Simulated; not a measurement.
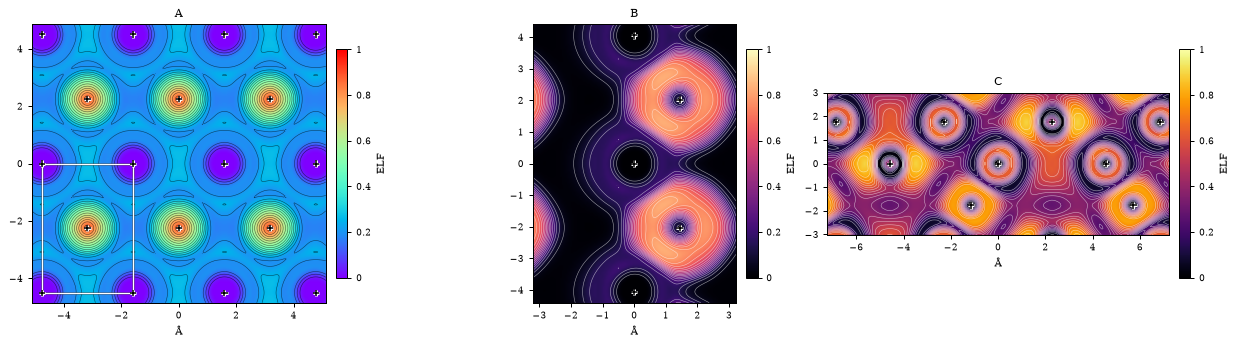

The electron localisation function of 3 systems, each on a plane through atoms (crosses mark nuclei in the plane).

The calculation used DFT PBE, scalar-relativistic, plane waves, PAW.

System 1: ZnAg, the (011) plane of the conventional cell. Space group Pm-3m; computed without spin polarisation.

System 2: Ti₂AlC, the (110) plane of the conventional cell. Space group P6₃/mmc; a structure from a database of computed crystals, not necessarily the ambient phase; computed without spin polarisation.

System 3: ZnSe, the (101) plane of the conventional cell. Space group F-43m.

```cif
data_structure
_symmetry_space_group_name_H-M 'P 1'
_symmetry_Int_Tables_number 1
_cell_length_a 5.7318
_cell_length_b 5.7318
_cell_length_c 5.7318
_cell_angle_alpha 90.000
_cell_angle_beta 90.000
_cell_angle_gamma 90.000
_cell_volume 188.31
loop_
_atom_site_label
_atom_site_type_symbol
_atom_site_fract_x
_atom_site_fract_y
_atom_site_fract_z
_atom_site_occupancy
Zn1 Zn 0.50000 0.50000 0.00000 1
Zn2 Zn 0.00000 0.50000 0.50000 1
Zn3 Zn 0.00000 0.00000 0.00000 1
Zn4 Zn 0.50000 0.00000 0.50000 1
Se1 Se 0.25000 0.75000 0.25000 1
Se2 Se 0.75000 0.75000 0.75000 1
Se3 Se 0.75000 0.25000 0.25000 1
Se4 Se 0.25000 0.25000 0.75000 1
```

Q: Match each panel to its system.

A: Panel A is system 1, ZnAg: the plane holds Zn and Ag. Zn–Ag (2.76 Å): the ELF is about 0.20 at the midpoint: no shared electron pair shows on this line. Panel B is system 3, ZnSe: the plane holds Zn and Se. Zn–Se (2.48 Å): the ELF is about 0.60 at the midpoint. Panel C is system 2, Ti₂AlC: the plane holds Ti, Al and C. Ti–C (2.11 Å): the ELF peaks at about 0.80 in the valence shell of C, 0.7 Å from its nucleus, and is about 0.25 at the midpoint.

Wall-clock times: PBE cell relaxation (2 runs, 2 atoms), 7.9 to 11 s each on 1 to 2 threads; PBE single point (8 atoms), 22 s on 4 threads. They ran on various Intel Xeon processors. Launch command of the longest: `dft run input.yaml --threads 4 --pin off --max-ram 10240MiB --backend cpu --events-out ev --progress --plain --runs-dir out`. Each time covers all that its run computed. The hosts were shared with other jobs. The program was a development build.
